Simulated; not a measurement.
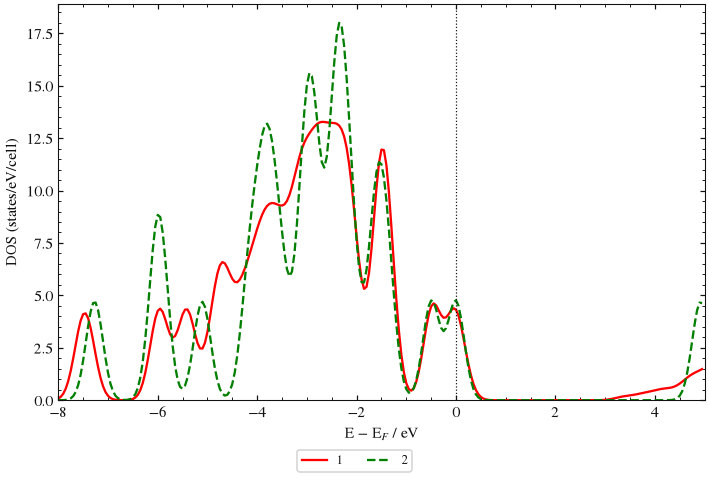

Densities of states of two runs on AgSnF$_{6}$, space group P-1, 8 atoms in the cell, each from its own Fermi level, built from the levels of each run's k mesh with Gaussians 0.4 eV wide, which blur the band edges.

Base run: DFT with PBE, PAW plane waves, no spin polarisation, 4×5×4 k mesh, 420 eV cutoff, Fermi-Dirac smearing of 0.1 eV.

The second run changes kpoints.mp_grid.grid from [4, 5, 4] to [1, 1, 1] and scf.max_iter from the default to 100.

### Which curve is the changed run?

Curve 2. Both runs have no gap on their mesh. The coarser mesh has fewer levels, so its curve breaks up into taller, sparser peaks. The free energy rises by 13.9 meV an atom. The changed input is faulty (one k-point for a small cell), so its curve is no property of the material.

On the base run: The electron count is odd and the run has no spin polarisation, so a magnetic state may lie lower. The atoms aren't at rest in this cell (largest force 0.8 eV/Å), so the relaxed material can differ.

Of two timed runs behind this (inputs of 8 atoms), the shorter took 1.7 s of wall time and the longer 17 s, on one thread (processor not recorded). Launch command: `dft run input.yaml --threads 1 --pin off --max-ram 2560MiB --backend cpu --events-out ev --progress --plain --runs-dir out`. The program was a development build.
